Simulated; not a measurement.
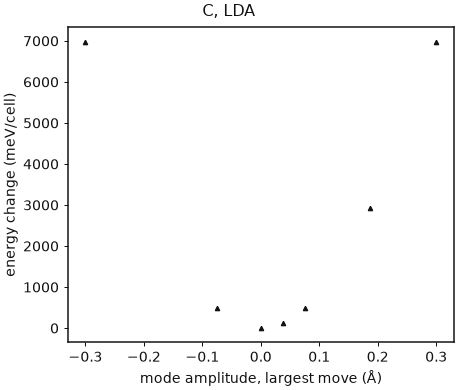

The figure shows the energy change against mode amplitude for C, space group Im-3m (No. 229).

Starting cell:
```yaml
crystal:
  lattice:
    - [-2.41040, 2.41040, 2.41040]
    - [2.41040, -2.41040, 2.41040]
    - [2.41040, 2.41040, -2.41040]
  atoms:
    - { symbol: C, position: [0.32547, 0.00000, 0.00000] }
    - { symbol: C, position: [0.67453, 0.67453, 0.67453] }
    - { symbol: C, position: [0.00000, 0.32547, 0.00000] }
    - { symbol: C, position: [0.00000, 0.00000, 0.32547] }
    - { symbol: C, position: [0.00000, 0.67453, 0.00000] }
    - { symbol: C, position: [0.32547, 0.32547, 0.32547] }
    - { symbol: C, position: [0.67453, 0.00000, 0.00000] }
    - { symbol: C, position: [0.00000, 0.00000, 0.67453] }
```

Displacement pattern for amplitude 1 (x, y, z for each atom, in the order of the cell):
| atom | x | y | z |
| --- | --- | --- | --- |
| C1 | 0.82 | 0.41 | 0.41 |
| C2 | 0.82 | −0.41 | −0.41 |
| C3 | −0.82 | −0.41 | 0.41 |
| C4 | −0.82 | 0.41 | −0.41 |
| C5 | −0.82 | −0.41 | 0.41 |
| C6 | 0.82 | −0.41 | −0.41 |
| C7 | 0.82 | 0.41 | 0.41 |
| C8 | −0.82 | 0.41 | −0.41 |

Computed with an electronic-structure code: a normal mode of the cell frozen into a crystal at growing amplitude, by plane-wave density functional theory with PAW datasets, free energies less that of the undisturbed cell; scalar-relativistic. Level: LDA, no spin polarisation.

wave cutoff 420 eV; k mesh 8×8×8; occupations Gaussian; smearing width 0.05 eV; k shift (0, 0, 0) (mesh steps); start relaxed.

The points at mode amplitude −0.225, −0.075, 0.15 and 0.3 follow from computed ones by symmetry.

The points at mode amplitude −0.2250 Å, −0.1500 Å, 0.1125 Å, 0.1500 Å, 0.2250 Å and 0.2625 Å are left out of the plot. What values does the calculation give there?

```csv
"mode amplitude, largest move (Å)",energy change (meV/cell)
-0.2250,4137.5
-0.1500,1895.2
0.1125,1075.6
0.1500,1895.2
0.2250,4137.5
0.2625,5503.6
```

Run times: 9 of the runs behind this (LDA single point; inputs of 8 atoms) needed 1.2 to 3.5 s of wall time each (median 1.3 s), on 2 threads of AMD EPYC 9R45 (Zen 5) or Intel Xeon at 2.5 GHz (Skylake/Cascade Lake). Launch command: `dft run input.yaml --threads 2 --pin off --max-ram 5120MiB --backend cpu --events-out ev --progress --plain --runs-dir out`. The hosts were shared with other jobs. The program was a development build.
